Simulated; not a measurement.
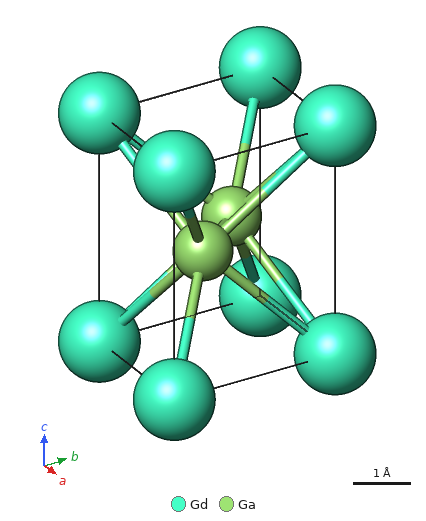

Shown here is a ball-and-stick view of the crystal, taken slightly off an axis. One conventional unit cell is framed, with atoms on its boundary repeated. Cell: a = 4.24 Å, b = 4.24 Å, c = 4.15 Å, α = 90.00°, β = 90.00°, γ = 120.00°.

What is drawn is a structure as deposited in the Crystallography Open Database, scaled to 101.1 % of the listed volume; it hasn't been relaxed. The program was used for an electronic-structure calculation on it.

In words:

Answer. Its composition is GdGa$_{2}$. Space group: P6/mmm (No. 191). Lattice: primitive hexagonal. Type of structure: AlB₂ type. With Z = 1, the cell contains 1 Gd, 2 Ga. The neighbours of Gd are twelve Ga at about 3.2 Å. Every Ga atom has six Gd and three Ga (about 3.2 Å to Gd, 2.4 Å to Ga) as neighbours. The bonds build a three-dimensional framework.

All computed values are from DFT, PAW plane waves, PBE+U. Settings: wavefunction cutoff 420 eV, k-points about 0.33 Å⁻¹ apart, Fermi-Dirac smearing of 0.1 eV, U_eff = 4.56 eV on Gd f, collinear spins.

Which atoms carry magnetic moments in this run, and how do they order?

Answer. The state reached is antiferromagnetic. Sizes: Gd 7.1 μB; net moment 0.0 μB in the run's cell of 6 atoms.

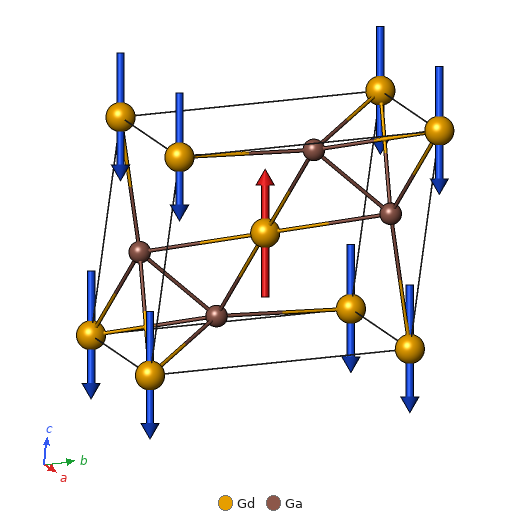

Site moments above 0.25 μB as arrows, small induced ones on non-metal atoms left out (red along the largest or up, blue against, purple across). The run's cell of 6 atoms is drawn, so axes and origin can differ from the first picture.

Predict the gap.

Answer. A metal: bands cross the Fermi level.

How are the electrons shared out in a Bader analysis?

Answer. Gd +1.39 e; Ga -0.70 e.

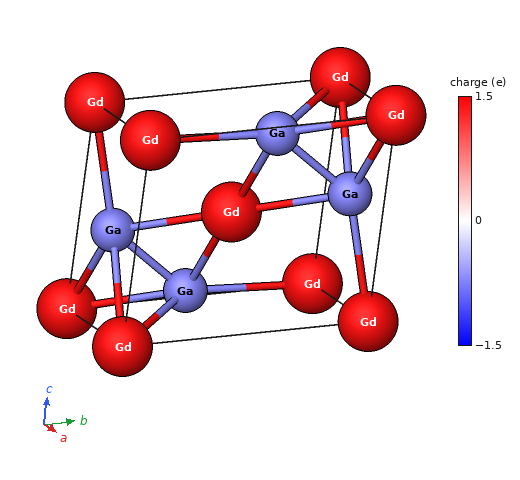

The atoms coloured by those charges. The run's cell of 6 atoms is drawn, so axes and origin can differ from the first picture.

Is this an equilibrium geometry for the method given?

Answer. Nearly. All forces vanish to within 0.01 eV/Å. The pressure is 0.3 GPa, so the cell would expand.

The run behind this (6 atoms in its input) took 3.5 min of wall time on one thread (processor not recorded). The program was a development build.
